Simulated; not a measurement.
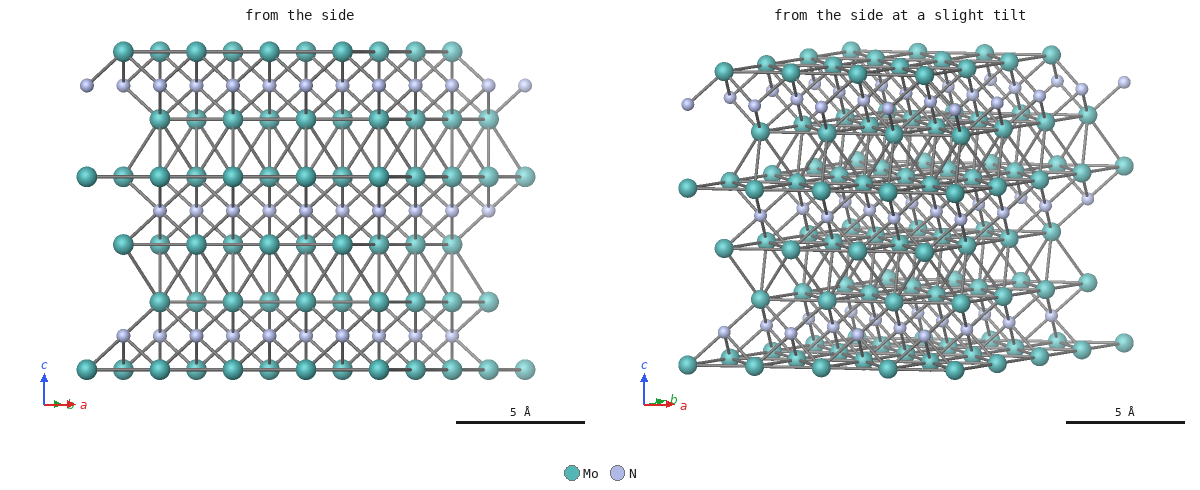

A ball-and-stick picture of a periodic slab, seen from the side and from the side at a slight tilt. The surface normal points up in side views; the vacuum is left out. 4×4 cells are drawn in the plane, with atoms at the edges repeated.

The cell holds 6 Mo, 3 N.

> What is exposed at the top and at the bottom?

The top face ends in Mo, the bottom face in Mo. The two faces are alike.

> Estimate the thickness.

About 13 Å from the lowest to the highest atom.

> How are the atomic planes stacked?

Nine planes: Mo / N / Mo / Mo / N / Mo / Mo / N / Mo.

The structure was taken from a structure listed in the Materials Project. The crystal was then opened or pressed together across a cut. It was the input of a calculation with the program.

The PBEsol single point behind this (9 atoms in its input) took 23 s (wall time) on 2 threads of Intel Xeon 6975P-C (Granite Rapids), with a peak memory of 1.1 GiB. The host was shared, and the program was a development build.
